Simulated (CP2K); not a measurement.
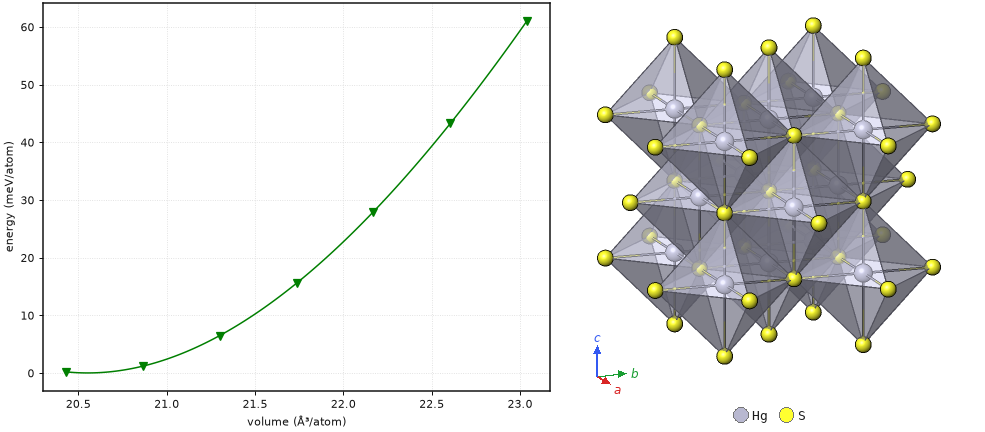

The picture above shows the energy against volume for HgS, space group Fm-3m (No. 225). The conventional cell is drawn beside the plot.

The given structure:
```xyz
2
Lattice="3.9467 0.0000 0.0000 1.9734 3.4180 0.0000 1.9734 1.1393 3.2225" Properties=species:S:1:pos:R:3 pbc="T T T"
Hg    0.0000    0.0000    0.0000
S     3.9467    2.2787    1.6112
```

Computed with CP2K 2026.2: DFT in Gaussian orbitals with a plane-wave density, no spin polarisation; energies at scaled volumes of the given cell, shape and fractions fixed, counted from the fit's minimum, third-order Birch-Murnaghan fit. Level: PBEsol.

- k mesh: 8×8×8
- occupations: Fermi–Dirac
- smearing width: 0.0259 eV
- potentials: GTH PBE with UZH TZVP basis
- density cutoff: 6123 eV
- program settings: ngrids 5, basis sets Hg TZVP-MOLOPT-PBE-GTH-q12, basis sets S TZVP-MOLOPT-PBE-GTH-q6, cutoff ry 450 Ry, rel cutoff ry 60 Ry

Give the fitted equation-of-state parameters.

Answer. A third-order Birch–Murnaghan fit gives V0 = 20.55 Å³/atom, B0 = 82.3 GPa and B′ = 5.2.

Note: spin-orbit coupling left out, heavy elements.

Timing: the PBEsol equation of state behind this (2 atoms in its input) took 2.3 min of wall time on 2 threads of Arm Neoverse V1. The host was shared with other jobs.
